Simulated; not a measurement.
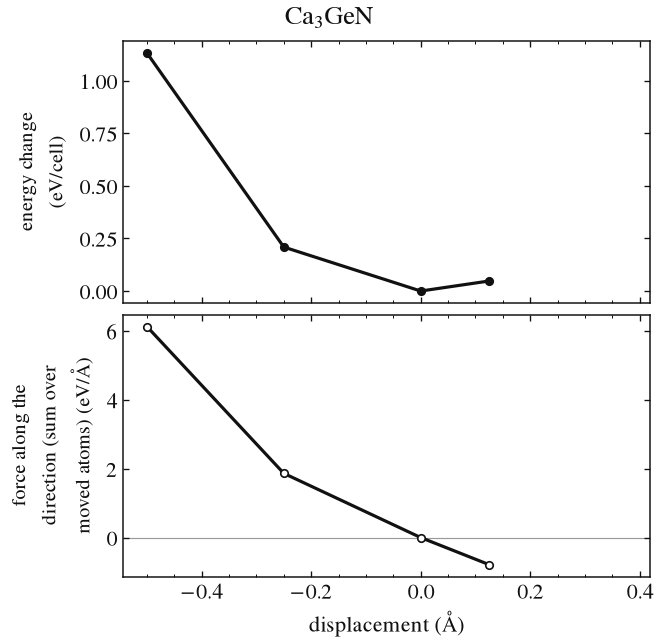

The plot gives the computed energy change and force along the direction (sum over moved atoms) against displacement for Ca₃GeN, space group Pm-3m (No. 221).

Structure:
```xyz
5
Lattice="4.7573 0.0000 0.0000 0.0000 4.7573 0.0000 0.0000 0.0000 4.7573" Properties=species:S:1:pos:R:3 pbc="T T T"
Ca    0.0000    2.3786    2.3786
Ca    2.3786    0.0000    2.3786
Ca    2.3786    2.3786    0.0000
Ge    0.0000    0.0000    0.0000
N     2.3786    2.3786    2.3786
```

How it was computed, with an electronic-structure code: all atoms of one element of a crystal moved along a line, all else fixed, by plane-wave density functional theory with PAW datasets, free energies less that of the undisturbed cell; scalar-relativistic. Level: r2SCAN, no spin polarisation.

wave cutoff 500 eV; k mesh 10×10×10; occupations Gaussian; smearing width 0.15 eV; k shift (0, 0, 0) (mesh steps); start as given; moved element N; direction (1, 0, 0) (Cartesian unit vector).

The point at displacement 0.375 Å is left out of the plot. What does the calculation give there?

```json
{"displacement (Å)": "0.375", "energy change (eV/cell)": "0.54", "force along the direction (sum over moved atoms) (eV/Å)": "-3.54"}
```

Limits of the calculation: no spin polarisation, a magnetic state may lie lower; reference crystal is not relaxed.

Cost: 5 of the runs behind this (r2SCAN single point; inputs of 5 atoms) took 27 to 90 s of wall time each (median 89 s), on one thread of Arm Neoverse V2. Launch command: `dft run input.yaml --threads 1 --pin off --max-ram 2560MiB --backend cpu --events-out ev --progress --plain --runs-dir out`. The hosts were shared, and the program was a development build.
